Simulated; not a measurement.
System: In (space group P6_3/mmc).

Method: plane-wave DFT, no spin polarisation; energies at scaled volumes of the given cell, shape and fractions fixed, counted from the fit's minimum, third-order Birch-Murnaghan fit. All runs: no spin polarisation.

- k mesh: 6×6×4
- occupations: Fermi–Dirac
- smearing width: 0.05 eV
- potentials: built-in PAW
- wave cutoff: 420 eV
- density cutoff: 1680 eV

What does the calculation give for the pressure against volume, with one curve for each functional? The cases: PBE0; HSE06.

The fitted equilibrium volumes, smallest first, are PBE0 26.497, HSE06 26.623 Å³/atom. The fitted bulk moduli, smallest first, are HSE06 41.8, PBE0 43.0 GPa. For PBE0, the pressure falls from 3.02 GPa at volume 24.95 Å³/atom to −2.21 GPa at 28.13 Å³/atom, and changes sign near 26.49 Å³/atom. For HSE06, the pressure falls from 3.21 GPa at volume 24.95 Å³/atom to −1.99 GPa at 28.13 Å³/atom, and changes sign near 26.63 Å³/atom.

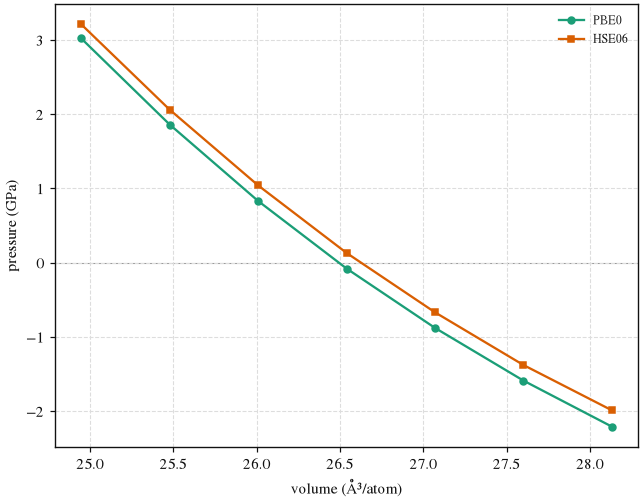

Note: coarse k mesh; the atomic fractions, and in a volume scan the shape, are frozen while scaling, which makes layered, chain and framework solids too stiff.

Timing: 16 timed runs behind this (inputs of 2 atoms) needed 19 s to 3.3 min of wall time each (median 24 s), on 2 threads of AMD EPYC 7R13 (Zen 3), plus one NVIDIA H100 GPU for 14 of the runs. The hosts were shared, so the times are rough. The program was a development build.
